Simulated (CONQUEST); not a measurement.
**WC: 7 runs along one coordinate**

System: WC (4 atoms in the cell).
Method: Kohn-Sham DFT of a periodic cell, PBE, PseudoDojo NC PBE, no spin polarisation (CONQUEST 1.3).

The 7 runs differ only in the geometry, by an even scaling of the cell at fixed fractional positions. The structure derives from an entry of the Crystallography Open Database.

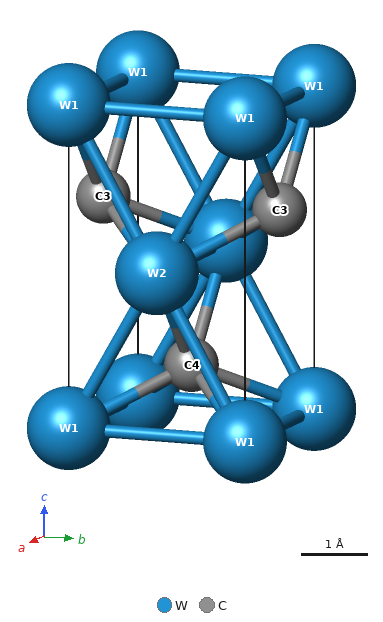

Figure 1. The structure of run 4 (ball-and-stick view of the cell of the calculation, seen slightly off an axis; atoms are numbered from 1 in the order of the input).

## Input of run 4
```
IO.Title WC
IO.Coordinates coords.dat
IO.FractionalAtomicCoords T
IO.Iprint 2
IO.Iprint_init 1
General.NumberOfSpecies 2
General.PseudopotentialType hamann
AtomMove.TypeOfRun static
AtomMove.FullStress T
Grid.PointsAlongX 32
Grid.PointsAlongY 32
Grid.PointsAlongZ 48
DM.SolutionMethod diagon
Diag.MPMesh T
Diag.GammaCentred T
Diag.MPMeshX 9
Diag.MPMeshY 9
Diag.MPMeshZ 5
Diag.kT 0.00183747
minE.SCTolerance 1e-6
SC.MaxIters 100
IO.AtomChargeOutput T
%block ChemicalSpeciesLabel
1 183.850 W
2 12.010 C
%endblock
```

Command:
```bash
OMP_NUM_THREADS=1 Conquest
```

Lattice vectors (Å) and fractional positions of run 4:
```
   2.836600    0.000000    0.000000
   0.000000    2.906500    0.000000
   0.000000    0.000000    5.034206
W   0.000000  0.000000  0.000000
W   0.000000  0.500000  0.500000
C   0.500000  0.000000  0.666667
C   0.500000  0.500000  0.166667
```

Run 5 has the same physical settings and fractional positions; its lattice vectors (Å) are:
```
   2.855386    0.000000    0.000000
   0.000000    2.925749    0.000000
   0.000000    0.000000    5.067546
```

## Results, with one run withheld

```tsv
run	volume per atom (Å³)	free energy per atom, from the lowest run given (meV)	pressure (GPa)
1	9.754	115.50	42.77
2	9.961	67.17	31.81
3	10.169	32.81	21.32
4	10.376	11.13	12.24
5	10.584	?	?
6	10.791	0.00	−3.16
7	10.999	8.71	−9.96
```

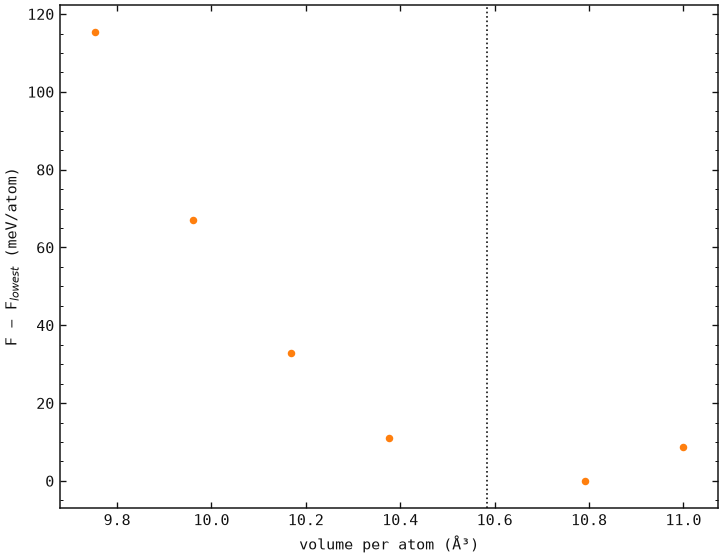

Figure 2. Free energy per atom of the runs given; the dotted line marks run 5.

Estimate the energy of run 5 from the others.

A cubic polynomial in V^(−2/3) (the Birch–Murnaghan form), fitted to the 6 runs given, misses them by at most 0.06 meV per atom. With x = V^(−2/3) − 0.21088 Å⁻², it reads F = 15.215 + 6617.1 x + 6.8376e+05 x² + 9.9961e+05 x³ (meV per atom). At run 5 it gives 0.51 meV per atom, and the run itself gives 0.59. The slope of the fit gives a pressure −dF/dV of 4.09 GPa there, and the run prints 4.09 GPa. The fit has its minimum at 10.696 Å³ per atom, where V d²F/dV² gives 378 GPa. Cell shape and fractional positions are held, so this is the stiffness under even scaling; the relaxed bulk modulus wasn't computed.

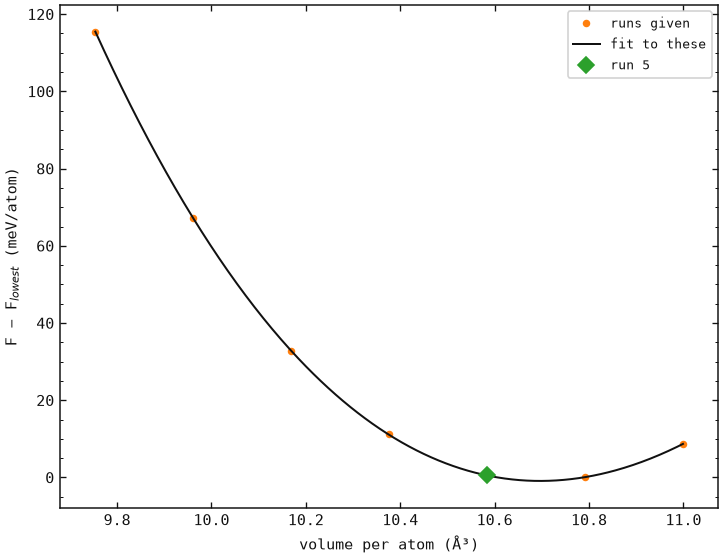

Figure 3. The fit and the withheld run.

## Some lines of the output (run 5)
```
[...]
          DFT Total Energy                 :      -163.590326751850284 Ha
          Free Energy (E-TS)               :      -163.731945060769192 Ha
          DFT Total Energy                 :      -163.731471076336163 Ha
          Free Energy (E-TS)               :      -163.732074992857605 Ha
          DFT Total Energy                 :      -163.731260116613299 Ha
          Free Energy (E-TS)               :      -163.731896738338548 Ha
          DFT Total Energy                 :      -163.731667772243242 Ha
          Free Energy (E-TS)               :      -163.731893373015538 Ha
          DFT Total Energy                 :      -163.731673105911511 Ha
          Free Energy (E-TS)               :      -163.731893372648273 Ha
          DFT Total Energy                 :      -163.731673216417391 Ha
      | Free Energy as E-TS      =      -163.731893372648273 Ha
      |* DFT total energy        =      -163.731673216417391 Ha
    force: Average pressure:      4.09424752 GPa
```

Notes: Spin–orbit coupling is left out, which matters for W. With a small basis of atomic orbitals these values can differ much from converged plane-wave results.

Time and hardware: 7 timed runs behind this (PBE equation of state) needed 3.1 to 3.8 min of wall time each (median 3.4 min), on one thread of AMD EPYC 7R13 (Zen 3). The hosts were shared, so the times are rough.
